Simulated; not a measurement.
System: HgBr, space group I4/mmm (No. 139), 4 atoms in the primitive cell, relaxed with r2SCAN+rVV10; a = 4.606 Å, c = 11.261 Å (tetragonal axes). Starting point: r2SCAN, built-in PAW set, no spin polarisation, no spin-orbit coupling, 4×4×4 k mesh, 500 eV cutoff, fixed occupations. Many-body step: G0W0 with empty bands 194, screening cutoff 80 eV and frequency treatment contour deformation.

In r2SCAN the smallest gap over these k points is 2.31 eV, with direct gaps of 3.30 eV at N, 3.33 eV at Z and 3.37 eV at (0.25, 0.25, −0.25).

### What does G0W0 give?

Over the k points that were corrected, the smallest gap goes from 2.31 eV in r2SCAN (N to (0.25, 0.25, −0.25)) to 3.36 eV in G0W0 (N to (0.25, 0.25, −0.25)), a change of +1.05 eV (+46 %). Counted from the valence top, the lowest empty level moves by +1.15 eV at N, +1.10 eV at Z and +1.05 eV at (0.25, 0.25, −0.25); over the 13 points that were corrected the shifts run from +0.61 to +1.23 eV: a spread of 0.62 eV on a mean of 1.10 eV, so one scissor shift doesn't describe this level. Only two empty levels a point were corrected, so a higher one could drop under them. The top filled level also moves against the valence top, by −0.10 eV at X. The quasiparticle weight (renormalisation factor) lies between 0.74 and 0.82 for the top filled and first empty levels.

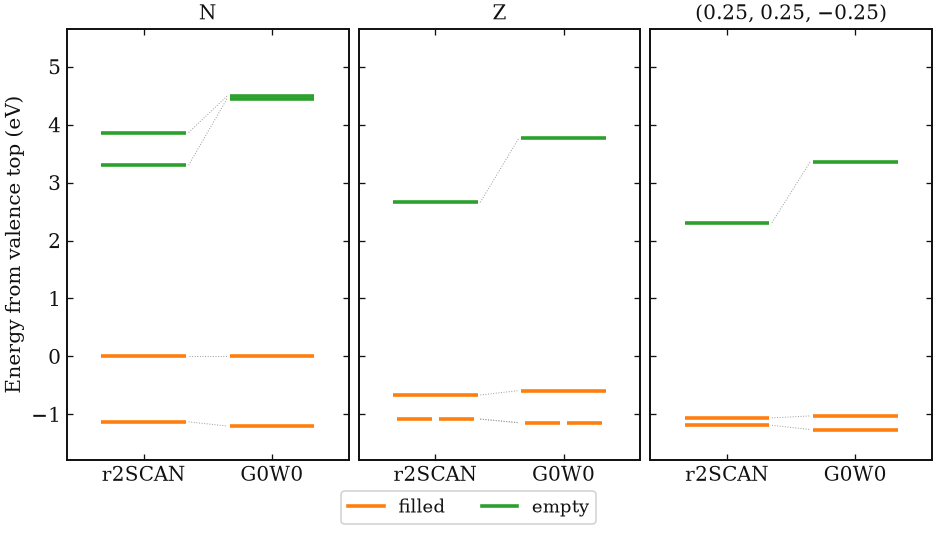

Levels at N, Z and (0.25, 0.25, −0.25) in r2SCAN and in G0W0, each set counted from its own valence top. Degenerate partners of corrected states are drawn at the same energy at named points, and can be missing at the others. In reduced coordinates of the cell that was run, N is (0, 0.5, 0) and Z is (0.5, 0.5, −0.5).

| k point | r2SCAN direct gap (eV) | G0W0 direct gap (eV) |
| --- | --- | --- |
| N | 3.30 | 4.45 |
| Z | 3.33 | 4.35 |
| (0.25, 0.25, −0.25) | 3.37 | 4.39 |

The k mesh is coarse (spacing up to 0.48 Å⁻¹), so the values aren't converged. The filled d shell of Hg makes GW gaps converge slowly, so they lie under their value at the basis limit. Spin-orbit coupling is left out, which matters for Hg and Br. The PAW data sets were made with another functional. Bands, cutoffs and mesh are finite, so these values aren't at the basis limit.

Timing: the run behind this (4 atoms in its input) needed 2.2 min of wall time on 2 threads of Arm Neoverse V2, with a peak memory of 0.93 GiB. Command: `dft run input.yaml --threads 2 --pin off --max-ram 3686MiB --backend cpu --events-out ev --progress --plain --runs-dir out`. The host was shared, so the time is rough. The program was a development build.
